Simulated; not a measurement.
# NaNbN2: biaxial against axial strain, part 2 of 2

This session takes NaNbN2 and sets out to map the energy over biaxial and axial strain.

DFT LDA, scalar-relativistic, plane waves, PAW. Earlier steps stand in the parts before.

## Step 13: At p = -0.050, q = -0.025

Input file input.yaml:

```yaml
crystal:
  lattice:
    - [1.4934632298, 0.8622513978, 5.5031499421]
    - [-1.4934632298, 0.8622513978, 5.5031499421]
    - [0.0, -1.7245027955, 5.5031499421]
  atoms:
    - { symbol: Na, position: [0.5, 0.5, 0.5] }
    - { symbol: Nb, position: [0.0, 0.0, 0.0] }
    - { symbol: "N", position: [0.73214882, 0.73214882, 0.73214882] }
    - { symbol: "N", position: [0.26785118, 0.26785118, 0.26785118] }
basis:
  ecutwfc: 420
kpoints:
  mp_grid: { grid: [12, 12, 12] }
hamiltonian:
  xc: lda
scf:
  occupations: { method: gaussian, width: 0.05 }
output:
  forces: true
  stress: true
  eigenvalues: true
```

Command:

```sh
> dft run input.yaml --threads 1 --pin off --max-ram 1228MiB --backend cpu --events-out ev --progress --plain --runs-dir out
```

Output (excerpt; [...] marks lines left out):

```text
[...]
SCF converged after 7 iterations
Free energy (F): -6660.430406 eV
[...]
E sigma→0 (E₀):  -6660.430406 eV
Fermi energy:    12.636928 eV
[...]
--- Forces (eV/Å), atoms counted from 1 ---
  atom   1  Na    -0.00000000     0.00000000     0.00000000
  atom   2  Nb    -0.00000000     0.00000000    -0.00000000
  atom   3  N      0.00000000     0.00000000     0.92435722
  atom   4  N      0.00000000    -0.00000000    -0.92435722
[...]
--- Stress (GPa, compression-positive) ---
       24.063495       0.000000       0.000000
        0.000000      24.063495      -0.000000
        0.000000      -0.000000      10.096216
  P = ⅓ Tr σ = 19.4077 GPa (194.077 kbar)
--- Band table (eV; the first three rows and the last of 189) ---
  k-point 0: bands = ["-42.6423", "-37.7274", "-18.9741", "-18.3729", "-18.3729", "-10.2784", "-10.1585", "-10.1585", "-2.6470", "0.0962", "6.0231", "7.5174", "7.5174", "11.0328", "12.1621", "12.1621", "13.6913", "13.6913", "15.2960", "18.2013"]
[...]
```

Run time: 9.3 s. Hardware: 1 thread of an Arm CPU, shared host; peak memory 0.42 GiB.

## Step 14: Point p = -0.050, q = 0.025

Changes to input.yaml since step 13:

```diff
@@ -2,5 +2,5 @@
   lattice:
-    - [1.4934632298, 0.8622513978, 5.5031499421]
-    - [-1.4934632298, 0.8622513978, 5.5031499421]
-    - [0.0, -1.7245027955, 5.5031499421]
+    - [1.4934632298, 0.8622513978, 5.7853627597]
+    - [-1.4934632298, 0.8622513978, 5.7853627597]
+    - [0.0, -1.7245027955, 5.7853627597]
   atoms:
```

Command:

```sh
> dft run input.yaml --threads 1 --pin off --max-ram 1228MiB --backend cpu --events-out ev --progress --plain --runs-dir out
```

Output (excerpt; [...] marks lines left out):

```text
[...]
SCF converged after 7 iterations
Free energy (F): -6660.442967 eV
[...]
E sigma→0 (E₀):  -6660.442967 eV
Fermi energy:    11.839358 eV
[...]
--- Forces (eV/Å), atoms counted from 1 ---
  atom   1  Na     0.00000000     0.00000000     0.00000000
  atom   2  Nb    -0.00000000     0.00000000     0.00000000
  atom   3  N      0.00000000    -0.00000000    -0.07957147
  atom   4  N      0.00000000     0.00000000     0.07957147
[...]
--- Stress (GPa, compression-positive) ---
       16.608232       0.000000       0.000000
        0.000000      16.608232      -0.000000
        0.000000      -0.000000      -7.760879
  P = ⅓ Tr σ = 8.4852 GPa (84.852 kbar)
--- Band table (eV; the first three rows and the last of 189) ---
  k-point 0: bands = ["-43.4521", "-38.7344", "-19.7355", "-19.1600", "-19.1600", "-11.2452", "-11.1702", "-11.1702", "-3.1858", "-0.7559", "5.4527", "7.1957", "7.1957", "10.1837", "11.5100", "11.5100", "12.9598", "12.9598", "13.8799", "17.0338"]
[...]
```

Run time: 9.6 s. Hardware: 1 thread of an Arm CPU, shared host; peak memory 0.43 GiB.

## Step 15: p = -0.025, q = -0.050

Changes to input.yaml since step 14:

```diff
@@ -2,5 +2,5 @@
   lattice:
-    - [1.4934632298, 0.8622513978, 5.7853627597]
-    - [-1.4934632298, 0.8622513978, 5.7853627597]
-    - [0.0, -1.7245027955, 5.7853627597]
+    - [1.5327648938, 0.884942224, 5.3620435334]
+    - [-1.5327648938, 0.884942224, 5.3620435334]
+    - [0.0, -1.7698844481, 5.3620435334]
   atoms:
```

Command:

```sh
> dft run input.yaml --threads 1 --pin off --max-ram 1228MiB --backend cpu --events-out ev --progress --plain --runs-dir out
```

Output (excerpt; [...] marks lines left out):

```text
Warning: RAYON_NUM_THREADS=1 ignored (pool sized by the plan → 1); use --threads N
[...]
[... 5 set-up lines as earlier in the session ...]
[...]
Crystal: 4 atoms, lattice volume = 43.639 Å³
Basis set: ecut = 420 eV, 839 PW (Γ), FFT grids on a1−a3, a2−a3, a3
Bands: 20, of which v1, the nominal top of the filled ones, is band 16 counted from 1 (15 counted from 0)
[... 2 set-up lines as earlier in the session ...]
k-points: 189 of 1728
[...]
SCF converged after 7 iterations
Free energy (F): -6660.579243 eV
[...]
E sigma→0 (E₀):  -6660.579243 eV
Fermi energy:    12.222286 eV
[...]
--- Forces (eV/Å), atoms counted from 1 ---
  atom   1  Na    -0.00000000    -0.00000000     0.00000000
  atom   2  Nb     0.00000000     0.00000000     0.00000000
  atom   3  N      0.00000000    -0.00000000     0.68455052
  atom   4  N      0.00000000     0.00000000    -0.68455052
[...]
--- Stress (GPa, compression-positive) ---
        8.527593       0.000000       0.000000
        0.000000       8.527593      -0.000000
        0.000000      -0.000000      11.537630
  P = ⅓ Tr σ = 9.5309 GPa (95.309 kbar)
--- Band table (eV; the first three rows and the last of 189) ---
  k-point 0: bands = ["-43.2216", "-37.9782", "-19.4992", "-19.0221", "-19.0221", "-10.5465", "-10.4264", "-10.4264", "-2.9651", "-0.2285", "5.8527", "7.0301", "7.0301", "10.8489", "11.6659", "11.6659", "13.0837", "13.0837", "15.1974", "17.5513"]
[...]
```

Wall time 8.8 s (1 thread of an Arm CPU, shared host); peak memory 0.43 GiB.

## Step 16: Results of the scan

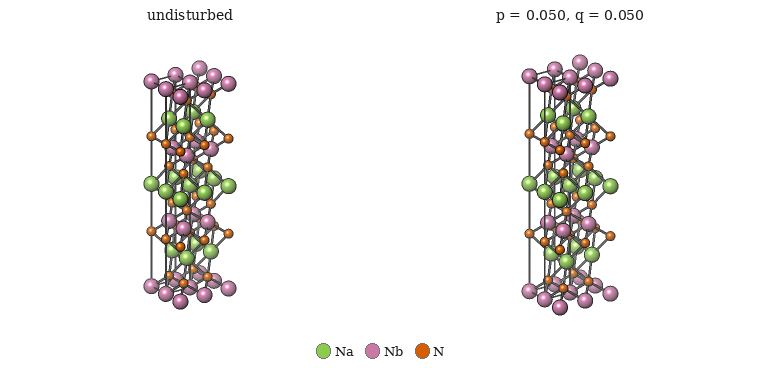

The undisturbed cell and the costliest point of the scan, at one scale, with neighbouring cells.

Energy above the undisturbed cell in meV/atom; points alike by symmetry are filled in, and a dash was not computed:

| p \ q | -0.050 | -0.025 | 0.000 | 0.025 | 0.050 |
| --- | --- | --- | --- | --- | --- |
| -0.050 | 54.8 | 29.2 | 20.0 | 26.0 | 46.0 |
| -0.025 | -8.0 | – | – | – | – |
| 0.000 | -8.7 | – | 0.0 | – | 58.3 |
| 0.025 | – | – | – | – | – |
| 0.050 | 133.4 | – | 171.4 | – | 249.5 |

Pressure in GPa:

```
 p \ q  -0.050  -0.025  0.000  0.025  0.050
-0.050    25.9    19.4   13.6    8.5    3.9
-0.025     9.5       –      –      –      –
 0.000    -3.3       –  -10.9      –  -16.7
 0.025       –       –      –      –      –
 0.050   -20.7       –  -25.2      –  -28.4
```

Gap on the mesh in eV:

```csv
p \ q,-0.050,-0.025,0.000,0.025,0.050
-0.050,1.08,0.95,0.81,0.66,0.50
-0.025,1.11,–,–,–,–
0.000,1.12,–,0.92,–,0.68
0.025,–,–,–,–,–
0.050,0.99,–,0.92,–,0.74
```

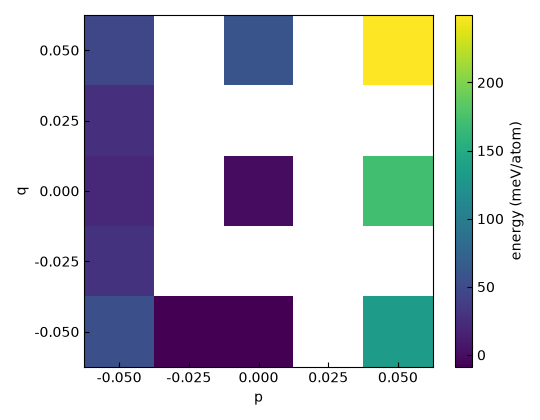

The energy map; blank cells were not computed.

## Step 17: What came out

What follows sums up all 2 parts.

| quantity | value |
| --- | --- |
| highest point | 249.5 meV/atom at (p, q) = (0.050, 0.050) |
| lowest point away from the origin | -8.7 meV/atom at (0.000, -0.050) |

What this shows: Of the points run, the lowest is (0.000, -0.050), 8.7 meV/atom below the undisturbed cell, which was taken as given and not relaxed at this level. At |p| = |q| = 0.050, points where p and q have the same sign cost 152.2 meV/atom on average, those of opposite sign 89.7: stretching in the plane is cheaper with a contraction along z. The gap on the mesh runs from 0.50 to 1.12 eV over the map.
